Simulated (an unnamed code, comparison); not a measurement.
System: CsPb₂Br₅ (layered tetragonal), space group I4/mcm (No. 140).

How it was computed, with the unnamed code: density functional and related methods for the ideal system with static nuclei, beside a published experiment.

- measurement temperature: 300 K

The measurement: single-crystal XRD; solution-grown crystal.

Settings: LDA: 420 eV, k mesh 4×4×4, own relaxed cell; PBE: 420 eV, k mesh 4×4×4, own relaxed cell; PBE+D3(BJ): 420 eV, k mesh 4×4×4, own relaxed cell; PBEsol: 420 eV, k mesh 4×4×4, own relaxed cell; r2SCAN: 500 eV, k mesh 4×4×4, own relaxed cell.

What does the calculation give for the distance Br(c)–Pb (4 around Br(c); 3.18 Å in the start structure) by several levels of theory beside the measured value? The cases: LDA; PBE; PBE+D3(BJ); PBEsol; r2SCAN.

The measured value is 3.151 Å. Nearest: PBE+D3(BJ). From nearest to farthest: PBE+D3(BJ) 3.164 (+0.4 %); PBEsol 3.133 (−0.6 %); r2SCAN 3.172 (+0.7 %); PBE 3.197 (+1.5 %); LDA 3.097 (−1.7 %) (values in Å). The measurement lies within the span of the levels.

```
    source  bond length (Å)
       LDA            3.097
       PBE            3.197
PBE+D3(BJ)            3.164
    PBEsol            3.133
    r2SCAN            3.172
  measured            3.151
```

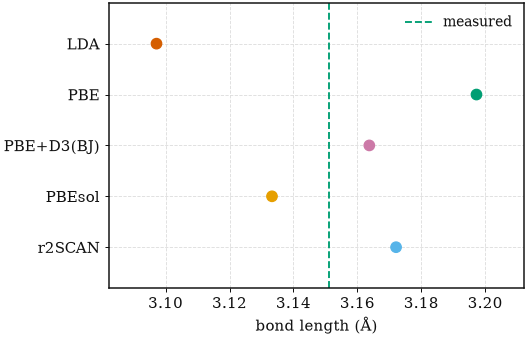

Caveats: about the measurement and the calculation: same bond to the Br(c) site; four around Br(c) corresponds to two around Pb.

Notes kept with the whole set of runs made for this paper; some concern runs or levels that aren't shown here:
- Cells, moduli and phonons were computed without spin-orbit coupling.

Wall times with 16 atoms in the input, where recorded: PBE cell relaxation, 20 s; PBEsol cell relaxation, 57 s; PBE+D3(BJ) cell relaxation, 66 s; LDA cell relaxation, 68 s; r2SCAN cell relaxation, 2.5 min; PBE elastic-constant run, 4.5 min. They ran on 8 threads of Arm Neoverse V1 or Intel Xeon 6975P-C (Granite Rapids). This isn't a like-for-like benchmark. The hosts were shared, and the unnamed code was a development build.
